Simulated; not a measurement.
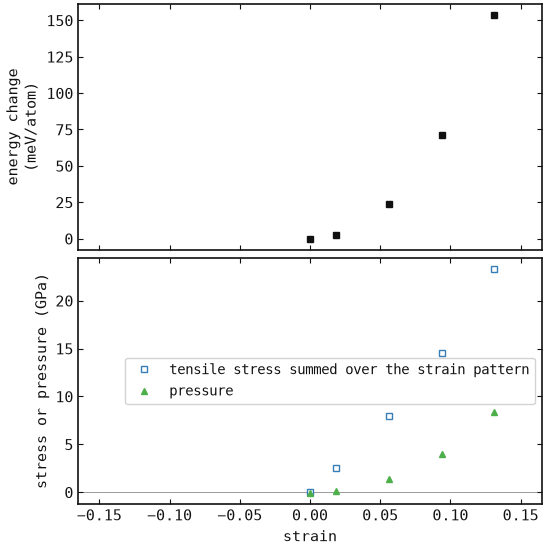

Plotted: energy change, tensile stress summed over the strain pattern and pressure against strain for SnO, space group P4/nmm (No. 129).

The given structure:
```xyz
4
Lattice="3.8020 0.0000 0.0000 0.0000 3.8020 0.0000 0.0000 0.0000 4.8360" Properties=species:S:1:pos:R:3 pbc="T T T"
Sn    0.0000    1.9010    1.1534
Sn    1.9010    0.0000    3.6826
O     0.0000    0.0000    0.0000
O     1.9010    1.9010    0.0000
```

How it was computed, with an electronic-structure code: homogeneous strain of a crystal along one Voigt pattern with engineering shear, fractional coordinates fixed, by plane-wave density functional theory with PAW datasets, free energies less that of the undisturbed cell, pressure positive in compression; scalar-relativistic. Level: PBEsol, no spin polarisation.

wave cutoff 420 eV; k mesh 12×12×10; occupations Gaussian; smearing width 0.15 eV; k shift (0, 0, 0) (mesh steps); start as given; strain pattern (1, -1, 0, 0, 0, 0) (xx yy zz yz xz xy with engineering shear).

The points at strain −0.1125, −0.0375, 0.075 and 0.15 follow from computed ones by symmetry.

The points at strain −0.1500, −0.1125, −0.0750, −0.0375, 0.0375, 0.0750, 0.1125 and 0.1500 are left out of the plot. What values does the calculation give there?

```
 strain  energy change (meV/atom)  tensile stress summed over the strain pattern (GPa)  pressure (GPa)
-0.1500                       212                                                -28.8            11.2
-0.1125                       107                                                -18.6             6.0
-0.0750                        44                                                -11.1             2.5
-0.0375                        10                                                 -5.1             0.6
 0.0375                        10                                                  5.1             0.6
 0.0750                        44                                                 11.1             2.5
 0.1125                       107                                                 18.6             6.0
 0.1500                       212                                                 28.8            11.2
```

Limits of the calculation: reference crystal is not relaxed.

Run times: 9 of the runs behind this (PBEsol single point; inputs of 4 atoms) took 6.5 to 9.1 s of wall time each (median 8.8 s), on 1 to 2 threads of Intel Xeon Platinum 8488C (Sapphire Rapids), where recorded. Some hosts were shared with other jobs. The program was a development build.
